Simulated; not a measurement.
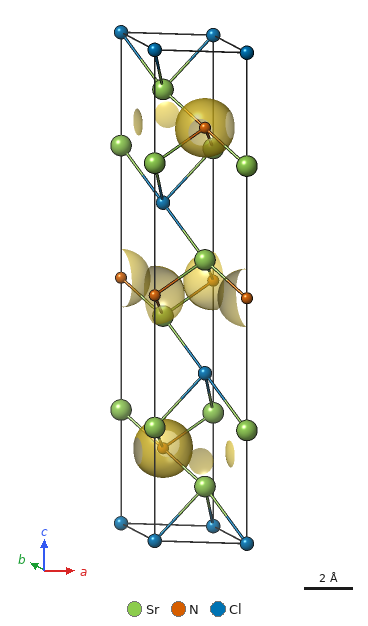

*Sr2NCl. Bonding charge density, ρ(crystal) − Σ ρ(neutral atoms): yellow surfaces at +0.04, none at −0.04 e/Å³, in the conventional cell seen slightly off an axis (the regions close to the nuclei are left out). Cores are masked to 1.0 Å (Sr), 0.6 Å (N) and 0.7 Å (Cl).*

Space group R-3m.

Method: DFT PBE, scalar-relativistic, plane waves, PAW.

The plotted fields are those of the smooth pseudo-waves, so they aren't physical inside the PAW spheres.

> Describe the bonding charge.

N–Sr (2.61 Å): Δρ is +0.03 e/Å³ at the midpoint.
Cl–Sr (3.10 Å): Δρ is about zero at the midpoint, so little or no bond charge builds up halfway.
Sr–Sr (3.50 Å): Δρ is −0.02 e/Å³ at the midpoint.
Over the whole cell, outside the masked cores, the largest gain lies at the edge of the masked core of N, and the largest loss, 0.04 e/Å³, lies 2.2 Å from a strontium nucleus and 2.3 Å from a chlorine one.
In all about 0.28 e an atom is rearranged against the free atoms.
Bader charges: Sr +1.39, N −1.93 and Cl −0.85 e.

> Does the calculation give a gap?

It is gapped, with a Kohn–Sham gap of 1.9 eV at the computed k-points.

Run time: 40 s on 1 thread of Arm Neoverse V1, on a shared host, peak memory 0.5 GiB.
